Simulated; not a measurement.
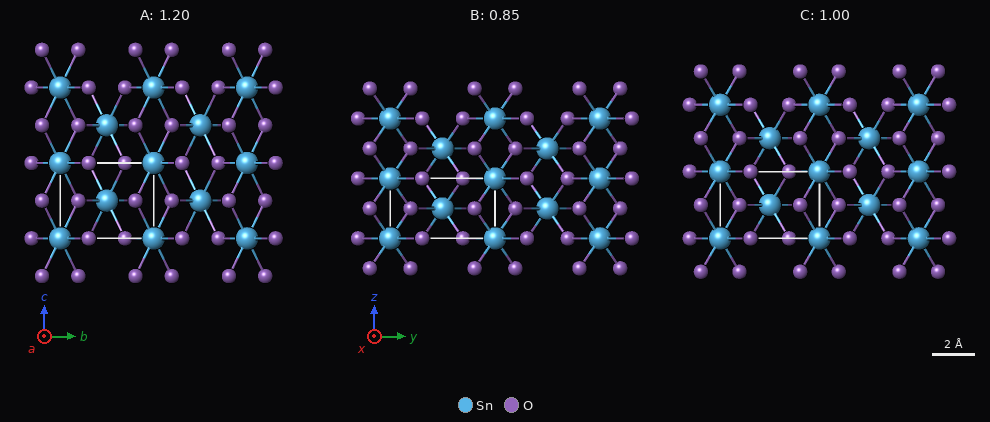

A scan of crystalline SnO₂ (P4_2/mnm): the ratio of the cell's length along z to its lengths across, counted as 1 for the reference, is changed at fixed volume (a c/a path), with the atoms kept at their fractional coordinates. x, y and z are the Cartesian axes of the input. Style: ball-and-stick. Shown: the cell of the calculation, repeated 1 × 2 × 2 with one cell outlined, along the a axis.

These are results of an electronic-structure code, DFT r2SCAN, scalar-relativistic, plane waves, PAW, not measurements. Settings: plane-wave cutoff 500 eV; k-point mesh 6 × 6 × 10; occupations gaussian; smearing width 0.05 eV; no spin polarisation. Energies (free energies at the smearing named) are counted from the relaxed crystal.

> Order these geometries by energy, lowest first.

Lowest first: C (the relative ratio 1.00, 0.0 meV/atom), A (the relative ratio 1.20, 169.5 meV/atom), B (the relative ratio 0.85, 178.5 meV/atom). Over the whole scan: the lowest computed point lies at the relative ratio 1.00 (0.0 meV/atom). At the ends of the scan the energy is 178.5 meV/atom (0.85) and 169.5 meV/atom (1.20). The distortion keeps the space group P4_2/mnm. At the relative ratio 1.20 the cell of the drawing goes a 4.760 → 4.479 Å, b 4.760 → 4.479 Å, c 3.201 → 3.614 Å.

Time and hardware: 7 of the runs behind this (r2SCAN single point; inputs of 6 atoms) needed 41 to 61 s of wall time each (median 50 s), on one thread of Intel Xeon at 2.5 GHz (Skylake/Cascade Lake). Launch command: `dft run input.yaml --threads 1 --pin off --max-ram 2560MiB --backend cpu --events-out ev --progress --plain --runs-dir out`. The hosts were shared with other jobs. The program was a development build.
